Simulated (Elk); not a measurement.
**A series of single points on Sn**

System: Sn (Immm, 1 atom in the cell).
Method: Kohn-Sham DFT of a periodic cell, LDA, APW+lo converged, no spin polarisation (Elk 11.2.3 (patched build)).

The 7 runs differ only in the geometry, by an even scaling of the cell at fixed fractional positions. The structure derives from a Materials Project entry.

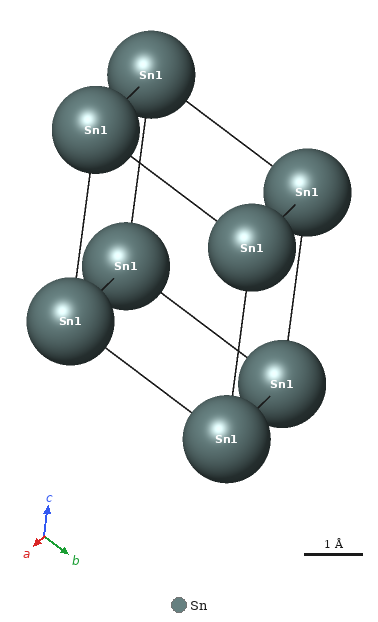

Figure 1. The structure of run 4 (spheres-only view of the cell of the calculation, seen slightly off an axis; atoms are numbered from 1 in the order of the input). An atom can appear more than once, as a periodic image.

**Input of run 4**
```
tasks
  0

xctype
  3

rgkmax
  10.0

gmaxvr
  20.0

lmaxapw
  10

lmaxo
  10

nrmtscf
  1.5

nxlo
  2

lorbcnd
  .true.

nempty
  8

epspot
  1e-06

epsengy
  1e-05

maxscl
  120

stype
  3

swidth
  0.001837466

tforce
  .true.

sppath
  './'

avec
  -3.26268585349 3.35529755140 4.41882596571
  3.26268585349 -3.35529755140 4.41882596571
  3.26268585349 3.35529755140 -4.41882596571

atoms
  1
  'Sn.in'
  1
  0.0000000000 0.0000000000 0.0000000000   0.000 0.000 0.000

ngridk
  11 11 11
```

Command:
```bash
OMP_NUM_THREADS=2 elk
```

Lattice vectors (Å) and fractional positions of run 4:
```
  -1.726539    1.775547    2.338342
   1.726539   -1.775547    2.338342
   1.726539    1.775547   -2.338342
Sn  0.000000  0.000000  0.000000
```

Run 6 differs from it as follows:
```diff
-  -3.26268585349 3.35529755140 4.41882596571
-  3.26268585349 -3.35529755140 4.41882596571
-  3.26268585349 3.35529755140 -4.41882596571
+  -3.30562085415 3.39945126686 4.47697508091
+  3.30562085415 -3.39945126686 4.47697508091
+  3.30562085415 3.39945126686 -4.47697508091
```

**Results, with one run withheld**

```tsv
run	volume per atom (Å³)	free energy per atom, from the lowest run given (meV)
1	26.953	0.00
2	27.526	9.57
3	28.100	22.49
4	28.673	38.33
5	29.247	56.74
6	29.820	?
7	30.394	100.11
```

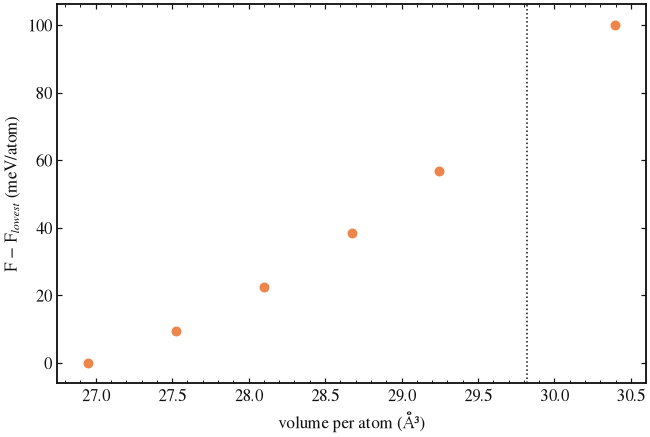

Figure 2. Free energy per atom of the runs given; the dotted line marks run 6.

Fit the runs given and predict run 6.

A cubic polynomial in V^(−2/3) (the Birch–Murnaghan form), fitted to the 6 runs given, misses them by at most 0.01 meV per atom. With x = V^(−2/3) − 0.10732 Å⁻², it reads F = 31.644 − 11176 x + 7.8135e+05 x² + 2.6085e+06 x³ (meV per atom). At run 6 it gives 77.42 meV per atom, and the run itself gives 77.44. The fit has no minimum inside this range.

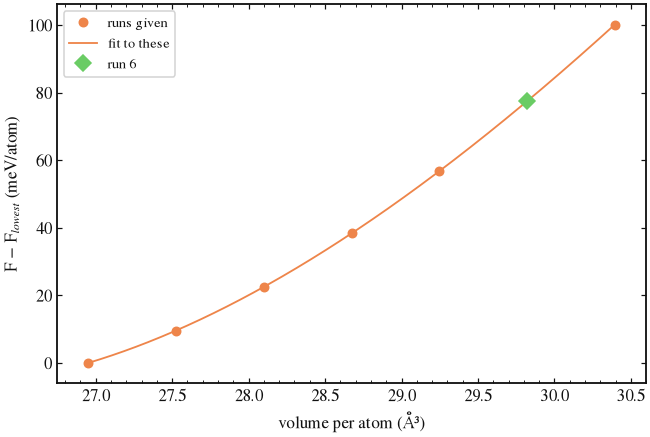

Figure 3. The fit and the withheld run.

**End of the output (run 6)**
```
[...]
 electron-nuclear            :     -13788.002630910
 Hartree                     :      1892.6152355957
 Madelung                    :     -7504.3626498157
 xc potential                :     -212.09438195710
 exchange                    :     -155.14788730907
 correlation                 :     -4.7856457036707
 electron entropic           :    -0.11638061591244E-03
 total energy                :     -6173.7674892250



Charges :
 core                        :    30.00000000
 valence                     :    20.00000000
 interstitial                :    1.985534637
 muffin-tins (core leakage)
  species : 1 (Sn)
   atom 1                    :    48.01446536     (  0.6618304865E-04)
 total in muffin-tins        :    48.01446536
 total calculated charge     :    49.99993400
 total charge                :    50.00000000
 error                       :   0.6600402763E-04

┌──────────────────────────────┐
│ Self-consistent loop stopped │
└──────────────────────────────┘

Wrote STATE.OUT

Forces :
 species :    1 (Sn)
  atom :    1
   Hellmann-Feynman          :     0.00000000    0.00000000    0.00000000
   IBS                       :     0.00000000    0.00000000    0.00000000
   total force               :     0.00000000    0.00000000    0.00000000
   total magnitude           :     0.00000000
```

Cost: 7 timed runs behind this (LDA equation of state) took 71 to 77 s of wall time each (median 73 s), on 2 threads of Arm Neoverse V2. The hosts were shared with other jobs, which can slow a run.
